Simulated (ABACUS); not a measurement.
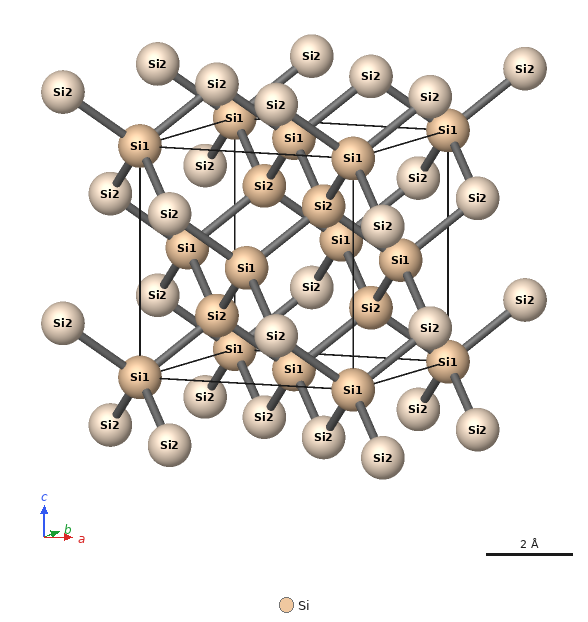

Fig. 1: The structure as given in the input (ball-and-stick view of the cell 4 times as large as that of the calculation, set on its symmetry axes, seen slightly off an axis; neighbours outside the cell are drawn fainter; atoms are numbered from 1 in the order of the input). Near neighbours in the crystal (not all of them lie inside the picture): Si has 4 Si at 2.36 Å.

## Electronic-structure run, with input and output: Si (part 1 of 2)

- system: Si (Fd-3m, 2 atoms in the cell)
- method: Kohn-Sham DFT of a periodic cell, SCAN, SG15 ONCV 1.2 PBE, no spin polarisation (ABACUS 3.10.1)

The structure derives from a Materials Project entry.

**What the program printed**
```
ABACUS v3.10.1

               Atomic-orbital Based Ab-initio Computation at UStc

 ------------------------------------------------------------------------------------

 READING GENERAL INFORMATION
                           global_out_dir = OUT.Si/
                           global_in_card = INPUT
                               pseudo_dir = ./
                              orbital_dir = ./
                                    DSIZE = 4
                                    GSIZE = 1

 READING UNITCELL INFORMATION
                                    ntype = 1
                  lattice constant (Bohr) = 1.88973
              lattice constant (Angstrom) = 1

 READING ATOM TYPE 1
                               atom label = Si
                      L=0, number of zeta = 2
                      L=1, number of zeta = 2
                      L=2, number of zeta = 1
             number of atom for this type = 2

                        TOTAL ATOM NUMBER = 2
DIRECT COORDINATES
    atom                   x                   y                   z     mag                  vx                  vy                  vz
taud_Si1            0.0000000000        0.0000000000        0.0000000000  0.0000        0.0000000000        0.0000000000        0.0000000000
taud_Si2            0.2500000000        0.2500000000        0.2500000000  0.0000        0.0000000000        0.0000000000        0.0000000000

                          Volume (Bohr^3) = 272.157
                             Volume (A^3) = 40.3295

 Lattice vectors: (Cartesian coordinate: in unit of a_0)
                   +0            +2.72185            +2.72185
             +2.72185                  +0            +2.72185
             +2.72185            +2.72185                  +0
 Reciprocal vectors: (Cartesian coordinate: in unit of 2 pi/a_0)
            -0.183699           +0.183699           +0.183699
            +0.183699           -0.183699           +0.183699
            +0.183699           +0.183699           -0.183699
 The esolver type has been set to : ksdft_lcao

                PAO radial cut off (Bohr) = 10

 Read in pseudopotential file is Si_ONCV_PBE-1.2.upf
                     pseudopotential type = NC
          exchange-correlation functional = PBE
                 nonlocal core correction = 0
                        valence electrons = 4
                                     lmax = 1
                           number of zeta = 0
                     number of projectors = 4
                           L of projector = 0
                           L of projector = 0
                           L of projector = 1
                           L of projector = 1
 XC functional updated to : scan
          exchange-correlation functional = SCAN
     initial pseudo atomic orbital number = 0

 SETUP THE ELECTRONS NUMBER
            electron number of element Si = 4
      total electron number of element Si = 8
            AUTOSET number of electrons:  = 8
                           occupied bands = 4
                                   NLOCAL = 26
                                   NBANDS = 14
                                   NBANDS = 14
                                   NLOCAL = 26

 SETUP THE PLANE WAVE BASIS
 energy cutoff for charge/potential (unit:Ry) = 400
            fft grid for charge/potential = [ 48, 48, 48 ]
                        fft grid division = [ 4, 4, 4 ]
        big fft grid for charge/potential = [ 12, 12, 12 ]
                                     nbxx = 432
                                     nrxx = 27648

 SETUP PLANE WAVES FOR CHARGE/POTENTIAL
                    number of plane waves = 36685
                         number of sticks = 1459

 PARALLEL PW FOR CHARGE/POTENTIAL
     PROC   COLUMNS(POT)             PW
        1            365           9172
        2            365           9172
        3            364           9170
        4            365           9171
 --------------- sum -------------------
        4           1459          36685
                            number of |g| = 358
                                  max |g| = 36.1748
                                  min |g| = 0

----------- Double Check Mixing Parameters Begin ------------
mixing_type: broyden
mixing_beta: 0.7
mixing_gg0: 1
mixing_gg0_min: 0.1
mixing_ndim: 8
----------- Double Check Mixing Parameters End ------------

 LATTICE VECTORS: (CARTESIAN COORDINATE: IN UNIT OF A0)
                   +0            +2.72185            +2.72185
             +2.72185                  +0            +2.72185
             +2.72185            +2.72185                  +0
                       right hand lattice = 1
                                   NORM_A = 3.84928
                                   NORM_B = 3.84928
                                   NORM_C = 3.84928
                           ALPHA (DEGREE) = 60
                           BETA  (DEGREE) = 60
                           GAMMA (DEGREE) = 60

 The lattice vectors have been changed (STRU_SIMPLE.cif)

(for optimal symmetric configuration:)
                             BRAVAIS TYPE = 3
                     BRAVAIS LATTICE NAME = 03. Cubic F (face-centered)
                                    ibrav = 3
                                    IBRAV = 3
                                  BRAVAIS = FACE CENTERED CUBIC
                       LATTICE CONSTANT A = 5.4437
Original cell was already a primitive cell.
                        ROTATION MATRICES = 48
              PURE POINT GROUP OPERATIONS = 24
                   SPACE GROUP OPERATIONS = 48
                                       C2 = 3
                                       C3 = 8
                                       C4 = 0
                                       C6 = 0
                                       S1 = 6
                                       S3 = 0
                                       S4 = 6
                                       S6 = 0
                              POINT GROUP = T_d
               POINT GROUP IN SPACE GROUP = O_h

 SETUP K-POINTS
                                    nspin = 1
                   Input type of k points = Monkhorst-Pack(Gamma)
                                   nkstot = 216
                       right hand lattice = 1
(for reciprocal lattice: )
                             BRAVAIS TYPE = 2
                     BRAVAIS LATTICE NAME = 02. Cubic I (body-centered)
                                    ibrav = 2
                       right hand lattice = 1
(for k-lattice: )
                             BRAVAIS TYPE = 2
                     BRAVAIS LATTICE NAME = 02. Cubic I (body-centered)
                                    ibrav = 2
                       right hand lattice = 1
                        ROTATION MATRICES = 48
                               nkstot_ibz = 16
K-POINTS REDUCTION ACCORDING TO SYMMETRY
     IBZ    DIRECT_X    DIRECT_Y    DIRECT_Z  WEIGHT  ibz2bz
       1  0.00000000  0.00000000  0.00000000  0.0046       0
       2  0.16666667  0.16666667  0.16666667  0.0370       1
       3  0.33333333  0.33333333  0.33333333  0.0370       2
       4  0.50000000  0.50000000  0.50000000  0.0185       3
       5  0.16666667  0.16666667  0.00000000  0.0278       7
       6  0.33333333  0.33333333  0.16666667  0.1111       8
       7  0.50000000  0.50000000  0.33333333  0.1111       9
       8  0.50000000  0.33333333  0.33333333  0.1111      10
       9  0.33333333  0.16666667  0.16666667  0.0556      11
      10  0.33333333  0.33333333  0.00000000  0.0278      14
      11  0.50000000  0.50000000  0.16666667  0.1111      15
      12 -0.33333333  0.33333333  0.33333333  0.0556      16
      13  0.50000000  0.50000000  0.00000000  0.0139      21
      14  0.50000000  0.33333333  0.16666667  0.1111      51
      15  0.50000000  0.33333333 -0.33333333  0.1111      52
      16  0.50000000  0.33333333 -0.16666667  0.0556      58

                               nkstot now = 16
[... K-POINTS DIRECT COORDINATES: 16 rows ...]

           k-point number in this process = 16
       minimum distributed K point number = 16
[... stars of the k points ...]

[... K-POINTS CARTESIAN COORDINATES: 16 rows ...]

[... K-POINTS DIRECT COORDINATES: 16 rows ...]

 SETUP PLANE WAVES FOR WAVE FUNCTIONS
     energy cutoff for wavefunc (unit:Ry) = 100
              fft grid for wave functions = [ 48, 48, 48 ]
                    number of plane waves = 5769
                         number of sticks = 421

 PARALLEL PW FOR WAVE FUNCTIONS
     PROC   COLUMNS(POT)             PW
        1            105           1442
        2            106           1445
        3            105           1441
        4            105           1441
 --------------- sum -------------------
        4            421           5769

 SET NONLOCAL PSEUDOPOTENTIAL PROJECTORS
 max number of nonlocal projetors among all species is 4

 -------------------------------------------
 SELF-CONSISTENT
 -------------------------------------------

 SETUP SEARCHING RADIUS FOR PROGRAM TO SEARCH ADJACENT ATOMS
                  longest orb rcut (Bohr) = 7
   longest nonlocal projector rcut (Bohr) = 3.64
                     search radius (Bohr) = 21.3
              searching radius is (Bohr)) = 21.3
         searching radius unit is (Bohr)) = 1.89
                         PeriodicBoundary = 1
                        Radius(unit:lat0) = 11.3
                                   glayer = [ 5, 5, 5 ]
                             glayer_minus = [ 4, 4, 4 ]

Find the coordinate range of the input atom(unit:lat0).
                                  min_tau = [ -21.8, -21.8, -21.8 ]
                                  max_tau = [ 23.1, 23.1, 23.1 ]
                                BoxNumber = [ 9, 9, 9 ]

 SETUP EXTENDED REAL SPACE GRID FOR GRID INTEGRATION
                          real space grid = [ 48, 48, 48 ]
                 big cell numbers in grid = [ 12, 12, 12 ]
             meshcell numbers in big cell = [ 4, 4, 4 ]
                        extended fft grid = [ 15, 15, 15 ]
                dimension of extened grid = [ 43, 43, 43 ]
                            UnitCellTotal = 125
              Atom number in sub-FFT-grid = 2
    Local orbitals number in sub-FFT-grid = 26
                                ParaV.nnr = 13945
                                 init_chg = atomic

 LCAO ALGORITHM --------------- ION=   1  ELEC=   1--------------------------------

 Density error is 0.130997867369
----------------------------------------------------------
     Energy           Rydberg                 eV
----------------------------------------------------------
 E_KohnSham     -15.7507212950       -214.2995572218
 E_Harris       -15.4927430043       -210.7895825084
 E_Fermi        0.4690842059         6.3822180425
----------------------------------------------------------

 LCAO ALGORITHM --------------- ION=   1  ELEC=   2--------------------------------

 Density error is 0.065377710701
----------------------------------------------------------
     Energy           Rydberg                 eV
----------------------------------------------------------
 E_KohnSham     -15.7539229016       -214.3431173139
 E_Harris       -15.6797319630       -213.3336978088
 E_Fermi        0.4674213010         6.3595930607
----------------------------------------------------------

 LCAO ALGORITHM --------------- ION=   1  ELEC=   3--------------------------------

 Density error is 0.0216063303408
----------------------------------------------------------
     Energy           Rydberg                 eV
----------------------------------------------------------
 E_KohnSham     -15.7544471759       -214.3502504328
 E_Harris       -15.7821590560       -214.7272899042
 E_Fermi        0.4836615139         6.5805524918
----------------------------------------------------------

 LCAO ALGORITHM --------------- ION=   1  ELEC=   4--------------------------------

 Density error is 0.00345967303754
----------------------------------------------------------
     Energy           Rydberg                 eV
----------------------------------------------------------
 E_KohnSham     -15.7544811018       -214.3507120184
 E_Harris       -15.7586904167       -214.4079826857
 E_Fermi        0.4802534132         6.5341829041
----------------------------------------------------------

 LCAO ALGORITHM --------------- ION=   1  ELEC=   5--------------------------------

 Density error is 9.449981659e-05
----------------------------------------------------------
     Energy           Rydberg                 eV
----------------------------------------------------------
 E_KohnSham     -15.7544818893       -214.3507227329
 E_Harris       -15.7544244969       -214.3499418686
 E_Fermi        0.4798082377         6.5281259796
----------------------------------------------------------

 LCAO ALGORITHM --------------- ION=   1  ELEC=   6--------------------------------

 Density error is 3.96426951811e-05
----------------------------------------------------------
     Energy           Rydberg                 eV
----------------------------------------------------------
 E_KohnSham     -15.7544818890       -214.3507227286
 E_Harris       -15.7545197681       -214.3512380992
 E_Fermi        0.4797979406         6.5279858809
----------------------------------------------------------

 LCAO ALGORITHM --------------- ION=   1  ELEC=   7--------------------------------

 Density error is 2.77326166186e-06
----------------------------------------------------------
     Energy           Rydberg                 eV
----------------------------------------------------------
 E_KohnSham     -15.7544818893       -214.3507227326
 E_Harris       -15.7544867391       -214.3507887174
 E_Fermi        0.4797954488         6.5279519778
----------------------------------------------------------

 LCAO ALGORITHM --------------- ION=   1  ELEC=   8--------------------------------

 Density error is 5.19282543139e-07
----------------------------------------------------------
     Energy           Rydberg                 eV
----------------------------------------------------------
 E_KohnSham     -15.7544818893       -214.3507227322
 E_Harris       -15.7544827990       -214.3507351099
 E_Fermi        0.4797950872         6.5279470589
----------------------------------------------------------

 LCAO ALGORITHM --------------- ION=   1  ELEC=   9--------------------------------

 Density error is 1.7611437109e-08
----------------------------------------------------------
     Energy           Rydberg                 eV
----------------------------------------------------------
 E_KohnSham     -15.7544818893       -214.3507227322
 E_KS(sigma->0) -15.7544818184       -214.3507217679
 E_Harris       -15.7544818901       -214.3507227425
 E_band         0.4681884297         6.3700303813
 E_one_elec     4.7053277633         64.0192685390
 E_Hartree      1.1104813192         15.1088734637
 E_xc           -4.8136318113        -65.4928207082
 E_Ewald        -16.7566590187       -227.9860420980
 E_entropy(-TS) -0.0000001418        -0.0000019286
 E_descf        0.0000000000         0.0000000000
 E_exx          0.0000000000         0.0000000000
 E_Fermi        0.4797949695         6.5279454565
----------------------------------------------------------

 charge density convergence is achieved
 final etot is -214.35072273 eV
 EFERMI = 6.5279454565 eV
The vacuum level is 8.1499159728 eV

 STATE ENERGY(eV) AND OCCUPATIONS    NSPIN == 1
 1/16 kpoint (Cartesian) = 0.0000 0.0000 0.0000 (1168 pws)
       1       -6.38589     0.00925926
       2        6.04280     0.00925869
       3        6.04280     0.00925869
       4        6.04280     0.00925869
       5        8.97003    5.68730e-24
       6        8.97003    5.68730e-24
       7        8.97003    5.68730e-24
       8        9.99347    7.33562e-33
       9        14.2587    6.57345e-70
      10        14.2587    6.57345e-70
      11        15.2660    1.17166e-78
      12        18.8670        0.00000
      13        18.8670        0.00000
      14        18.8670        0.00000

 2/16 kpoint (Cartesian) = 0.030616 0.030616 0.030616 (1150 pws)
       1       -6.02160      0.0740741
       2        3.60239      0.0740741
       3        5.59408      0.0740741
       4        5.59408      0.0740741
       5        8.77058    2.45694e-21
       6        9.63836    7.12796e-29
       7        9.63836    7.12796e-29
       8        12.1820    5.73897e-51
       9        13.7149    2.78578e-64
      10        13.7149    2.78578e-64
      11        16.6023        0.00000
      12        19.1233        0.00000
      13        21.1444        0.00000
      14        21.1444        0.00000

 3/16 kpoint (Cartesian) = 0.061233 0.061233 0.061233 (1142 pws)
       1       -4.99497      0.0740741
       2       0.520374      0.0740741
       3        5.02670      0.0740741
       4        5.02670      0.0740741
       5        8.12636    9.68288e-16
       6        9.95049    1.38614e-31
       7        9.95049    1.38614e-31
       8        14.8571    3.33872e-74
       9        14.8571    3.33872e-74
      10        15.4083    5.44005e-79
      11        16.5286        0.00000
      12        21.1992        0.00000
      13        21.9771        0.00000
      14        21.9771        0.00000

 4/16 kpoint (Cartesian) = 0.091849 0.091849 0.091849 (1133 pws)
       1       -4.01376      0.0370370
       2       -1.17670      0.0370370
       3        4.81697      0.0370370
       4        4.81697      0.0370370
       5        7.88058    6.60411e-14
       6        9.76999    2.56181e-30
       7        9.76999    2.56181e-30
       8        15.5461    1.73054e-80
       9        17.3794        0.00000
      10        17.3794        0.00000
      11        18.2550        0.00000
      12        18.7210        0.00000
      13        18.7210        0.00000
      14        20.0701        0.00000

 5/16 kpoint (Cartesian) = 0.0000 0.0000 0.061233 (1147 pws)
       1       -5.88723      0.0555556
       2        3.93171      0.0555556
       3        4.84210      0.0555556
       4        4.84210      0.0555556
       5        8.08771    1.57329e-15
       6        10.8302    2.37669e-39
       7        10.8302    2.37669e-39
       8        11.0821    1.54199e-41
       9        13.2544    2.08598e-60
      10        14.8394    3.56617e-74
      11        17.1127        0.00000
      12        20.1680        0.00000
      13        20.1680        0.00000
      14        22.2434        0.00000

 6/16 kpoint (Cartesian) = 0.030616 0.030616 0.091849 (1143 pws)
       1       -5.06574       0.222222
       2        1.43840       0.222222
       3        4.02450       0.222222
       4        4.26576       0.222222
       5        8.36031    2.69797e-17
       6        10.7133    9.84280e-38
       7        11.1485    1.63201e-41
       8        11.5961    2.11395e-45
       9        15.8868    1.13905e-82
      10        15.9597    2.65035e-83
      11        18.2116        0.00000
      12        21.0257        0.00000
      13        21.1546        0.00000
      14        23.0993        0.00000

[... levels at 10 further k points ...]

 correction force for each atom along direction 1 is -2.23779e-15
 correction force for each atom along direction 2 is -2.44943e-15
 correction force for each atom along direction 3 is -4.30905e-15
------------------------------------------------------------------------------------------
 TOTAL-FORCE (eV/Angstrom)
------------------------------------------------------------------------------------------
                       Si1         0.0000000000         0.0000000000         0.0000000000
                       Si2         0.0000000000         0.0000000000         0.0000000000
------------------------------------------------------------------------------------------

----------------------------------------------------------------
 TOTAL-STRESS (KBAR)
----------------------------------------------------------------
        13.1066047396         0.0000000000         0.0000000000
        -0.0000000000        13.1066047396         0.0000000000
        -0.0000000000         0.0000000000        13.1066047396
----------------------------------------------------------------
 TOTAL-PRESSURE: 13.106605 KBAR

 --------------------------------------------
 !FINAL_ETOT_IS -214.3507227322267568 eV
 --------------------------------------------
```
